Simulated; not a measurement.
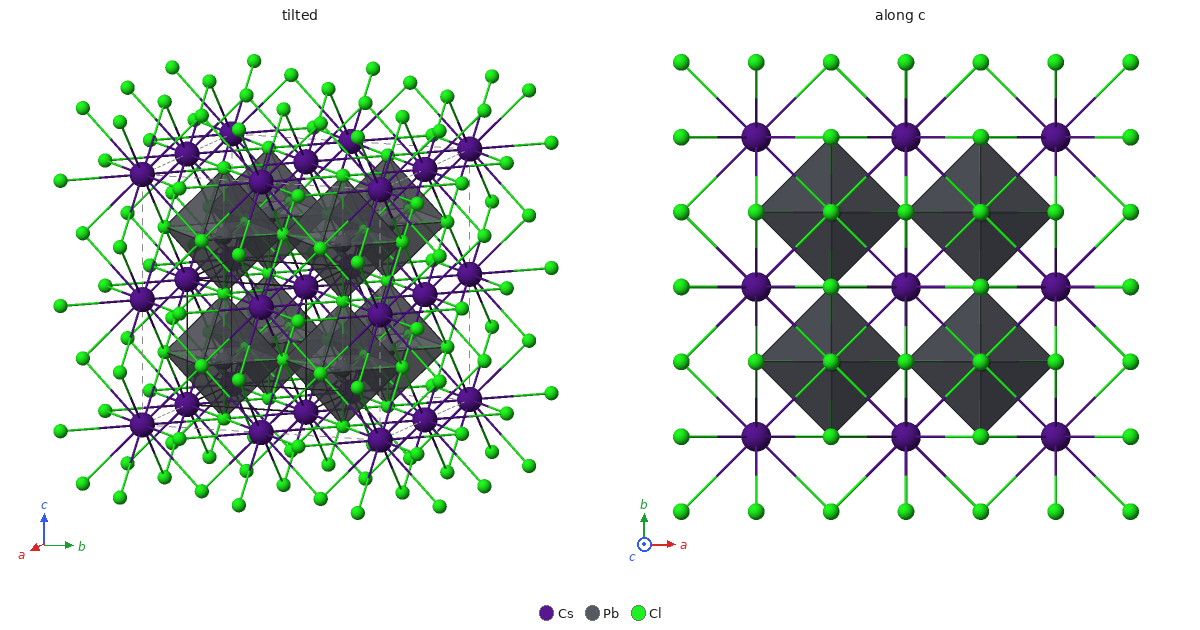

The figure gives a polyhedral picture of the atoms, viewed slightly off an axis and along the c axis. The structure is repeated 2×2×2 times; solid lines mark one conventional unit cell. Some atoms of the next cells are drawn as well.

CsPbCl3, space group P4mm (No. 99), a = 5.61 Å, b = 5.61 Å, c = 5.61 Å, α = 90.00°, β = 90.00°, γ = 90.00°.

The numbers come from DFT PBEsol, scalar-relativistic, plane waves, PAW, using a basis cut at 420 eV, a 6×6×6 k-point grid, Gaussian smearing of 0.05 eV, no spin polarisation.

> Metal or not?

A semiconductor at this level, with a gap of 1.83 eV on the k-mesh (the true edges may lie between mesh points, so the gap can be somewhat smaller).

> What pressure does the calculation give for this cell?

The computed pressure is 0.6 GPa (compressed: it would expand). The stress isn't hydrostatic: its largest component is 1.4 GPa in size.

Origin of the cell: a structure as deposited in the Crystallography Open Database. The cell was then strained or its atoms displaced on purpose. It went into a calculation with the program.

At this level of theory the run's own cell isn't at rest (forces up to 0.8 eV/Å), so its distances can differ from those at equilibrium, the more so the softer the solid.

Time and hardware: the PBEsol single point behind this (5 atoms in its input) took 29 s of wall time on one thread of Arm Neoverse V1, with a peak memory of 0.44 GiB. Command: `dft run input.yaml --threads 1 --pin off --max-ram 2560MiB --backend cpu --events-out ev --progress --plain --runs-dir out`. The host was shared, so the time is rough. The program was a development build.
